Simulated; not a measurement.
## Electronic structure of SiN in real space

The calculation's input:

```
crystal:
  lattice:
    - [0.0, 0.0, 5.6064586627]
    - [2.8121911851, -4.870858013, 0.0]
    - [2.812191185, 4.8708580131, 0.0]
  atoms:
    - { symbol: Si, position: [0.5188027173, 0.6666666667, 0.3333333333] }
    - { symbol: Si, position: [0.5188027173, 0.1666666667, 0.3333333333] }
    - { symbol: Si, position: [0.5188027173, 0.6666666667, 0.8333333333] }
    - { symbol: Si, position: [0.5188027173, 0.1666666667, 0.8333333333] }
    - { symbol: Si, position: [1.0188027173, 0.3333333333, 0.1666666667] }
    - { symbol: Si, position: [1.0188027173, 0.8333333333, 0.1666666667] }
    - { symbol: Si, position: [1.0188027173, 0.3333333333, 0.6666666667] }
    - { symbol: Si, position: [1.0188027173, 0.8333333333, 0.6666666667] }
    - { symbol: "N", position: [0.8611972827, 0.6666666667, 0.3333333333] }
    - { symbol: "N", position: [0.8611972827, 0.1666666667, 0.3333333333] }
    - { symbol: "N", position: [0.8611972827, 0.6666666667, 0.8333333333] }
    - { symbol: "N", position: [0.8611972827, 0.1666666667, 0.8333333333] }
    - { symbol: "N", position: [0.3611972827, 0.3333333333, 0.1666666667] }
    - { symbol: "N", position: [0.3611972827, 0.8333333333, 0.1666666667] }
    - { symbol: "N", position: [0.3611972827, 0.3333333333, 0.6666666667] }
    - { symbol: "N", position: [0.3611972827, 0.8333333333, 0.6666666667] }
basis:
  ecutwfc: 500
kpoints:
  mp_grid: { grid: [8, 6, 6] }
hamiltonian:
  xc: r2scan
scf:
  occupations: { method: gaussian, width: 0.1 }
output:
  forces: true
  stress: true
  eigenvalues: true
  write_density: true
  write_potential: true
  elf: true
  volumetric_format: npy
relax:
  adjacent_minimum: "off"
  f_tol: 0.015
  max_steps: 60
  cell: { stress_tol: 0.15 }
```

Run with:

```sh
dft run input.yaml --threads 2 --pin off --max-ram 5120MiB --backend cpu --events-out ev --progress --plain --runs-dir out
```

Space group P6₃mc; a cell that goes back to a database of computed crystals (as listed there, or changed since), not necessarily the ambient phase.

Theory: DFT r2SCAN, scalar-relativistic, plane waves, PAW.

Core electrons are frozen (PAW), and the valence fields are smoothed inside the atomic spheres.

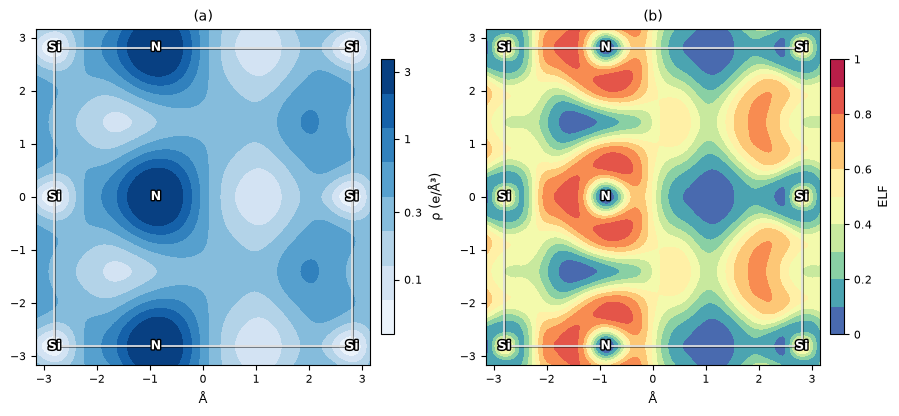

Figure 1. (a) valence charge density (pseudo); (b) electron localisation function on the (010) plane of the calculation cell.

Describe what can be read from this map.

Answer.
- The plane passes through Si and N nuclei.
- Atoms just off the plane (Si, 0.8 Å away and N, 0.8 Å away) can leave unmarked features too.
- Si–N (1.92 Å): ρ at the midpoint is about 0.75 e/Å³; the ELF peaks at about 0.85 between the atoms.
- Between the atoms the lowest density in this plane is 0.08 e/Å³.

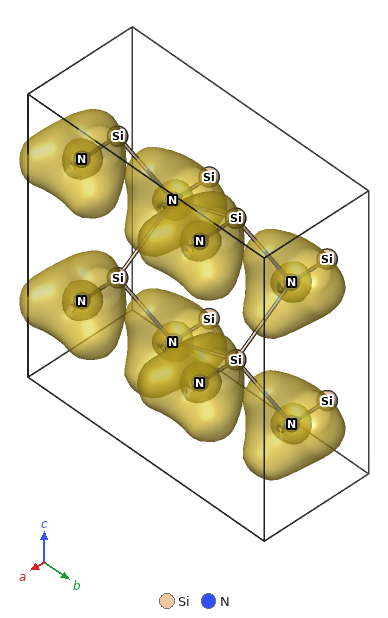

Figure 2. Isosurface of the ELF at 0.65 (yellow), seen slightly off an axis. Core shells and regions of very low density are left out. Sticks mark near contacts.

Describe the localisation domains.

Answer. At this value the surface marks out eight regions on N in which the atom's valence shell and bonds are merged, counted in one cell of 16 atoms. Any copies at cell faces, edges or corners count once. Profiles from the grid: Si–N (1.85 Å): the ELF peaks at about 0.90 between the atoms.

Does the calculation give a band gap?

Answer. It is gapless in this calculation (a metal or semimetal).

Timing: the r2SCAN cell relaxation behind this (16 atoms in its input) took 50 s of wall time on 2 threads of Intel Xeon Platinum 8488C (Sapphire Rapids), with a peak memory of 0.91 GiB. The host was shared, and the program was a development build.
